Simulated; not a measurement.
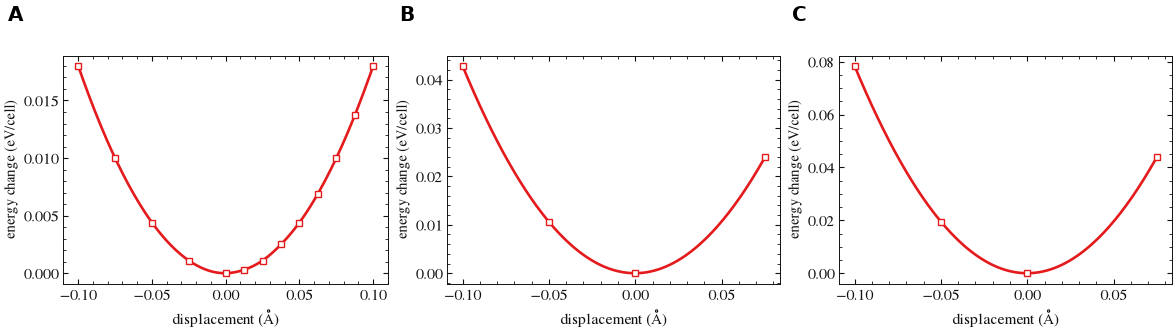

Each panel shows the energy change against displacement for one of these solids: SnSe₂, P-3m1 (No. 164), 25.9 Å³/atom, moved element Se, direction [0.0, -0.8118, -0.58394]; Ta₂N, P-3m1 (No. 164), 13.2 Å³/atom, moved element Ta, direction [0.0, -0.5991, -0.80068]; TaRu, Pm-3m (No. 221), 16.2 Å³/atom, moved element Ta, direction [0.0, 0.0, 1.0].

Calculation: all atoms of one element of a crystal moved along a line, all else fixed, by plane-wave density functional theory with PAW datasets, free energies less that of the undisturbed cell, pressure positive in compression; scalar-relativistic. Level: PBEsol, no spin polarisation.

Which panel belongs to which solid?

Answer. A is TaRu (energy change from 0.0000 eV/cell to 0.0180 eV/cell); B is SnSe₂ (energy change from 0.0000 eV/cell to 0.0428 eV/cell); C is Ta₂N (energy change from 0.0000 eV/cell to 0.0784 eV/cell).

For Ta₂N, limits of the calculation: no spin polarisation, a magnetic state may lie lower.

For TaRu, limits of the calculation: reference crystal is not relaxed.

Cost: 17 of the runs behind this (PBEsol single point; inputs of 2 to 3 atoms) took 3.1 to 76 s of wall time each (median 25 s), on 1 to 2 threads of various Arm Neoverse and Intel Xeon processors. The hosts were shared with other jobs. The program was a development build.
